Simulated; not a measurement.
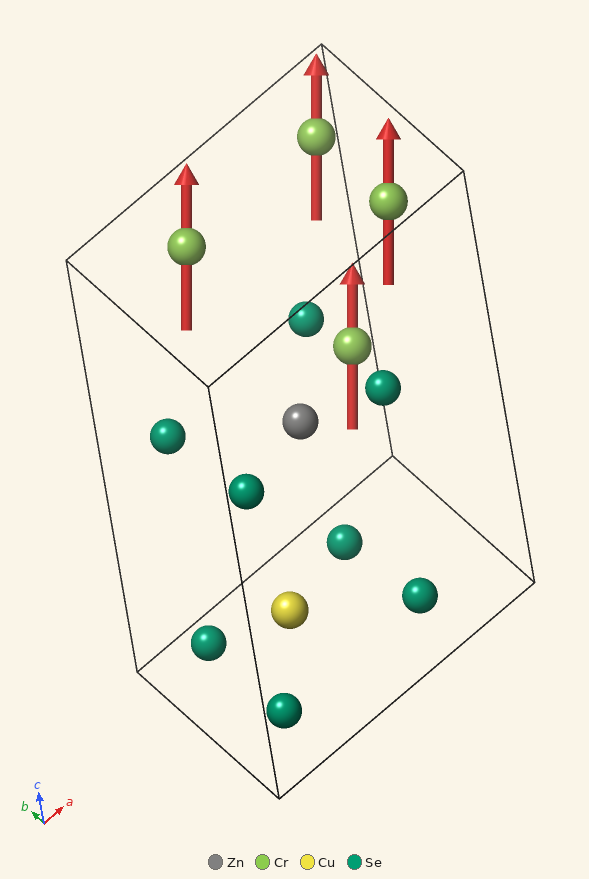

Drawn in the spheres-only manner and seen slightly off an axis. Atoms at the boundary of the simulation cell (the box) are drawn once for each face, edge or corner they touch. Arrows are the site magnetic moments above 0.25 μB (those induced on non-metal atoms are left out); longer means larger, and red and blue are up and down (without spin-orbit coupling the axis itself is arbitrary).

This is the state reached for ZnCr$_{4}$CuSe$_{8}$. Computational set-up: DFT PBE, scalar-relativistic, plane waves, PAW, E_cut = 420 eV, 6×6×6 k-mesh, Gaussian smearing of 0.1 eV, collinear spins.

How are the moments ordered?

Ferromagnetic (within this cell). Site moments: 4 Cr +2.8 μB. The net spin moment of the whole cell is 11.1 μB.

Its origin is a structure listed in the Materials Project. Cell shown after relaxation with DFT PBE, scalar-relativistic, plane waves, PAW.

Timing: the PBE cell relaxation behind this (14 atoms in its input) needed 8.1 min of wall time on one thread of Intel Xeon Platinum 8488C (Sapphire Rapids). The host was shared, and the program was a development build.
